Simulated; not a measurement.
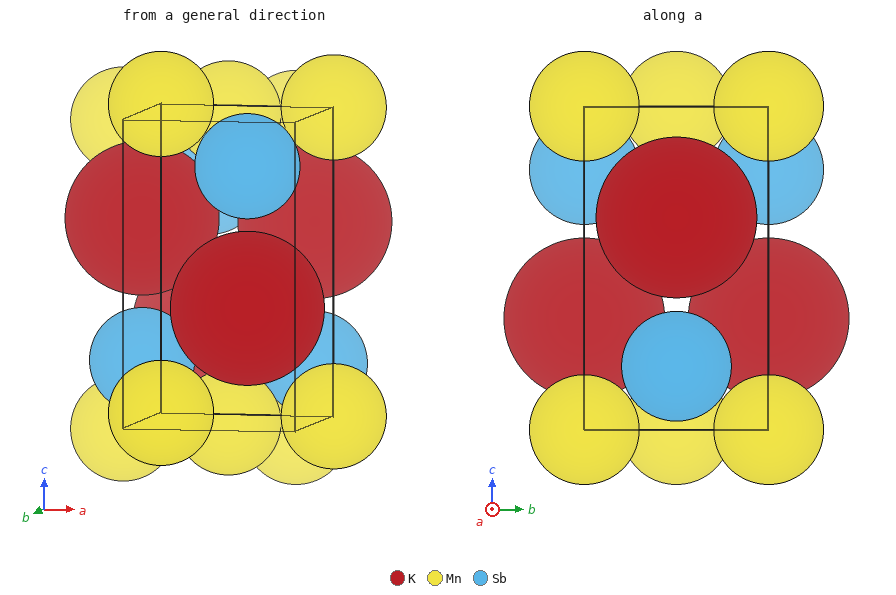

Space-filling model, viewed from a general direction and along the a axis. One conventional unit cell is outlined, and atoms on its boundary appear in each equivalent place.

Size of the cell: a = 4.63 Å, b = 4.63 Å, c = 8.12 Å, α = 90.00°, β = 90.00°, γ = 90.00°.

### What composition does the cell have?

KMnSb. The cell holds 2 K, 2 Mn, 2 Sb, counting shared atoms by their share.

### Give the space group.

P4/nmm (No. 129), with K on 2c, Mn on 2a and Sb on 2c.

### To which structure type does it belong?

PbFCl type.

It goes back to a structure as deposited in the Crystallography Open Database. Earlier steps of the study may have refined or changed the cell and positions. It was set up as input for a calculation with the program.

Run time: the PBE cell relaxation behind this (6 atoms in its input) was stopped at its time limit after 7.4 min of wall time on one thread of Arm Neoverse V2, with a peak memory of 0.94 GiB. The host was shared with other jobs. The program was a development build.
